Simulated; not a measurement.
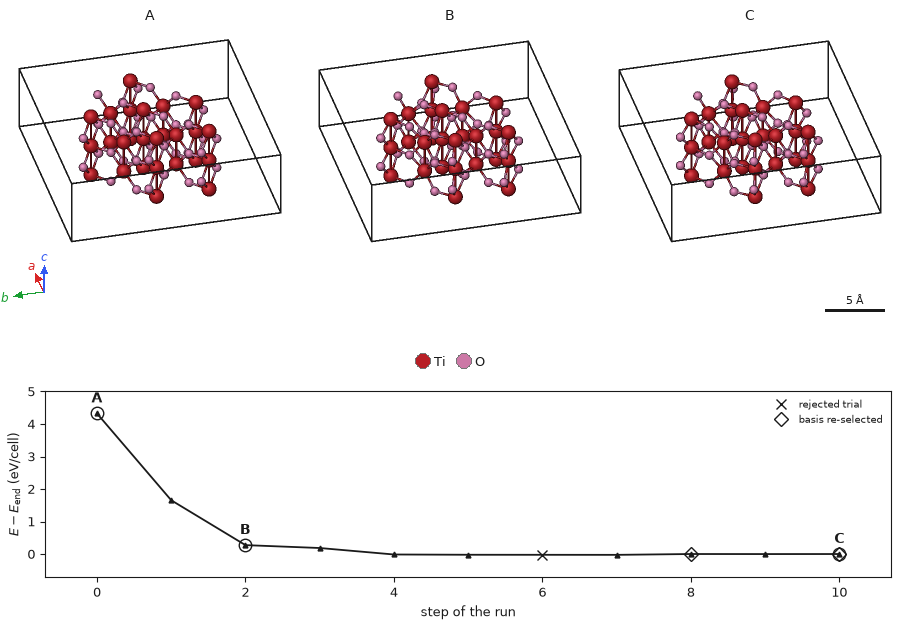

Frames of a relaxation of a wire of composition TiO2, marked on the history of the run. Style: ball-and-stick. Shown: the 2 repeat of the cell, with the vacuum cut short (origin shifted), from a free direction.

Case: wire along [0 0 1], 30 atoms a period.

These are results of DFT PBEsol, scalar-relativistic, plane waves, PAW, not measurements.

Input
```yaml
crystal:
  lattice:
    - [20.0, 0.0, 0.0]
    - [0.0, 20.3, 0.0]
    - [0.0, 0.0, 2.9392264225]
  atoms:
    - { symbol: Ti, position: [0.2704565587, 0.2738488263, 0.0] }
    - { symbol: Ti, position: [0.2704565587, 0.5, 0.0] }
    - { symbol: Ti, position: [0.5, 0.2738488263, 0.0] }
    - { symbol: Ti, position: [0.5, 0.5, 0.0] }
    - { symbol: Ti, position: [0.5, 0.7261511737, 0.0] }
    - { symbol: Ti, position: [0.7295434413, 0.5, 0.0] }
    - { symbol: Ti, position: [0.3852282794, 0.3869244132, 0.5] }
    - { symbol: Ti, position: [0.3852282794, 0.6130755868, 0.5] }
    - { symbol: Ti, position: [0.6147717206, 0.3869244132, 0.5] }
    - { symbol: Ti, position: [0.6147717206, 0.6130755868, 0.5] }
    - { symbol: O, position: [0.340331899, 0.3426915261, 0.0] }
    - { symbol: O, position: [0.340331899, 0.5688426998, 0.0] }
    - { symbol: O, position: [0.5698753403, 0.3426915261, 0.0] }
    - { symbol: O, position: [0.5698753403, 0.5688426998, 0.0] }
    - { symbol: O, position: [0.3153529391, 0.2296159393, 0.5] }
    - { symbol: O, position: [0.3153529391, 0.455767113, 0.5] }
    - { symbol: O, position: [0.5448963803, 0.2296159393, 0.5] }
    - { symbol: O, position: [0.5448963803, 0.455767113, 0.5] }
    - { symbol: O, position: [0.5448963803, 0.6819182866, 0.5] }
    - { symbol: O, position: [0.7744398216, 0.455767113, 0.5] }
    - { symbol: O, position: [0.4301246597, 0.4311573002, 0.0] }
    - { symbol: O, position: [0.4301246597, 0.6573084739, 0.0] }
    - { symbol: O, position: [0.659668101, 0.4311573002, 0.0] }
    - { symbol: O, position: [0.659668101, 0.6573084739, 0.0] }
    - { symbol: O, position: [0.2255601784, 0.3180817134, 0.5] }
    - { symbol: O, position: [0.2255601784, 0.544232887, 0.5] }
    - { symbol: O, position: [0.4551036197, 0.3180817134, 0.5] }
    - { symbol: O, position: [0.4551036197, 0.544232887, 0.5] }
    - { symbol: O, position: [0.4551036197, 0.7703840607, 0.5] }
    - { symbol: O, position: [0.6846470609, 0.544232887, 0.5] }
basis:
  ecutwfc: 420
kpoints:
  mp_grid: { grid: [1, 1, 11] }
hamiltonian:
  xc: pbesol
scf:
  occupations: { method: gaussian, width: 0.05 }
output:
  forces: true
  stress: true
  eigenvalues: true
  populations: true
  write_density: true
  write_potential: true
  elf: true
  volumetric_format: npy
relax:
  adjacent_minimum: "off"
  f_tol: 0.02
  max_steps: 45
  cell: { fix: [a, b, alpha, beta, gamma], stress_tol: 0.03 }
```

Command:
```bash
dft run input.yaml --threads 4 --pin off --max-ram 11264MiB --backend cpu --events-out ev --progress --plain --runs-dir out
```

> Describe the path.

The largest moves relative to the structure's centre, 0.43 Å, are those of O17 and O26. By element the largest moves are O 0.43 Å, Ti 0.18 Å. Along the periodic axis the drawn cell goes c 5.878 → 5.754 Å (−2.1 %). Some distances before and after: Ti8–O28 1.976 → 1.772 Å, Ti4–O14 1.976 → 1.784 Å, Ti10–O14 1.942 → 2.109 Å, Ti10–O24 1.942 → 1.806 Å. Among the angles between lasting bonds that change: Ti10–O14–Ti10 98.3° → 86.0°, Ti4–O28–Ti4 98.3° → 90.8°, Ti10–O24–Ti10 98.3° → 105.6°. The energy falls by 4.323 eV per cell of the calculation in 7 accepted moves (10 points after the start). The largest force component goes from 3 to 0.01 eV/Å. The line search rejected the trial step at point 6 of the run, counted from 0. The SCF was repeated twice at an unchanged geometry on a basis and grid sized afresh for the cell, which shifted the energy by 25.7 meV per cell of the calculation at most. Cost: 14 min on 4 threads of Arm Neoverse V2, on a shared host, peak memory 3.6 GiB. Energy changes below include the shifts from bases selected anew. From step 0 to 2: O atoms move most (0.31 Å), energy −4.049 eV per cell of the calculation. From step 2 to 10: O atoms move most (0.15 Å), energy −0.274 eV per cell of the calculation.
